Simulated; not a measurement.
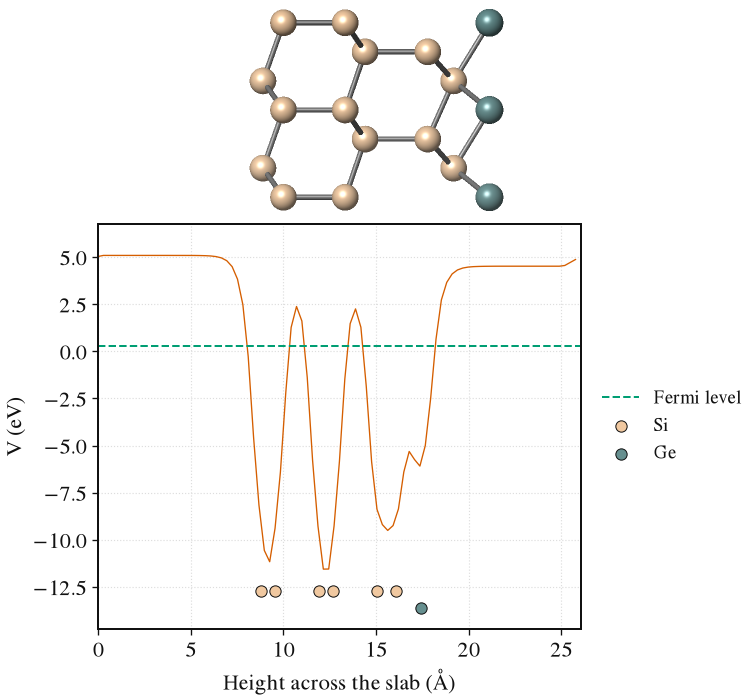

Plane-averaged electrostatic potential energy of an electron across the slab; circles at the bottom mark the heights of the atoms (positions after relaxation). The structure is drawn too.

This input was run:

```
crystal:
  lattice:
    - [3.8417168269, 0.0, 0.0]
    - [-1.9208584135, 3.3270243663, 0.0]
    - [0.0, 0.0, 26.0576844717]
  atoms:
    - { symbol: Si, position: [0.3333333333, 0.6666666667, 0.3261993601] }
    - { symbol: Si, position: [0.0, 0.0, 0.3562936366] }
    - { symbol: Si, position: [0.0, 0.0, 0.4465764664] }
    - { symbol: Si, position: [0.6666666667, 0.3333333333, 0.4759187087] }
    - { symbol: Si, position: [0.6666666667, 0.3333333333, 0.5684832968] }
    - { symbol: Si, position: [0.3333333333, 0.6666666667, 0.594351548] }
    - { symbol: Ge, position: [0.0, 0.0, 0.6196799689], spin: 2.0 }
basis:
  ecutwfc: 420
kpoints:
  mp_grid: { grid: [9, 9, 1] }
hamiltonian:
  xc: pbesol
scf:
  occupations: { method: gaussian, width: 0.05 }
output:
  forces: true
  eigenvalues: true
  populations: true
  write_density: true
  write_potential: true
  elf: true
  volumetric_format: npy
magnetization:
  spin_polarized: true
relax:
  adjacent_minimum: "off"
  f_tol: 0.03
  max_steps: 70
  constraints: [{ sites: [0, 1, 2] }]
efield:
  axis: 3
  dipole_correction: true
  ramp_width: 0.04
```

Command:
```bash
dft run input.yaml --threads 1 --pin off --max-ram 2560MiB --backend cpu --events-out ev --progress --plain --runs-dir out
```

### Read off the work function of each face.

The work function is 4.25 eV at the right face and 4.82 eV at the left.

### Do the two faces differ, and what does that say about the slab's dipole?

The vacuum level is 0.57 eV higher at the left than at the right, so the slab carries a dipole along its normal; the ramp in the vacuum, at or near the edge of the plot, is the dipole correction that keeps each side flat. Atoms held fixed in the relaxation can make the faces differ, or add to their difference.

Run time: the PBEsol relaxation behind this (7 atoms in its input) took 5.7 min (wall time) on one thread of Arm Neoverse V2, with a peak memory of 0.58 GiB. The host was shared, and the program was a development build.
